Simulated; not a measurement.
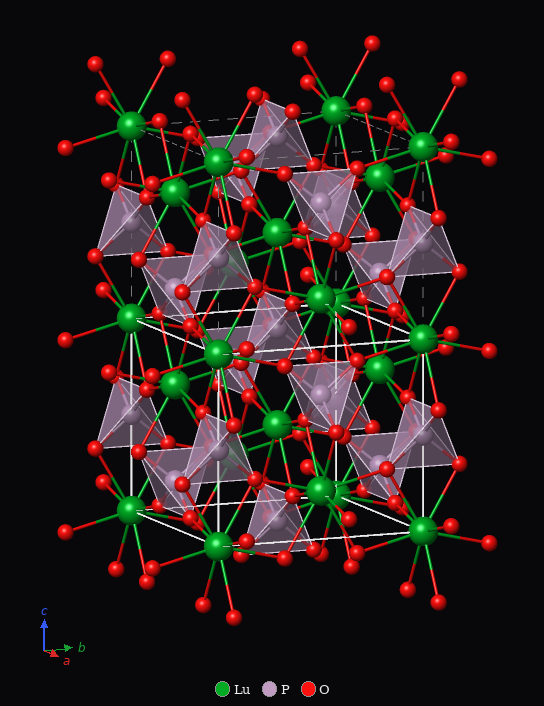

This polyhedral model is shown slightly off an axis. One conventional unit cell is drawn solid; the view covers 1×1×2 cells. Some neighbours outside the box are added.

The composition is LuPO4.

**To which atoms is each P bonded?**

Four O in a distorted tetrahedral arrangement.

**Describe the environment of the Lu atoms.**

Each Lu has eight O.

**What kind of network do the bonds form?**

The bonds build a three-dimensional framework.

**Which coordination polyhedra are shown, and how do they join?**

The polyhedra are PO4 tetrahedra; they share no atoms with one another.

Origin of the cell: a measured structure from the Crystallography Open Database. The atoms were relaxed in a fixed cell with DFT, PBE, plane-wave PAW, scalar-relativistic, frozen cores.

Cost: the run behind this (12 atoms in its input) needed 38 s on one thread of Intel Xeon Platinum 8488C (Sapphire Rapids), with a peak memory of 0.56 GiB. The host was shared with other jobs. The program was a development build.
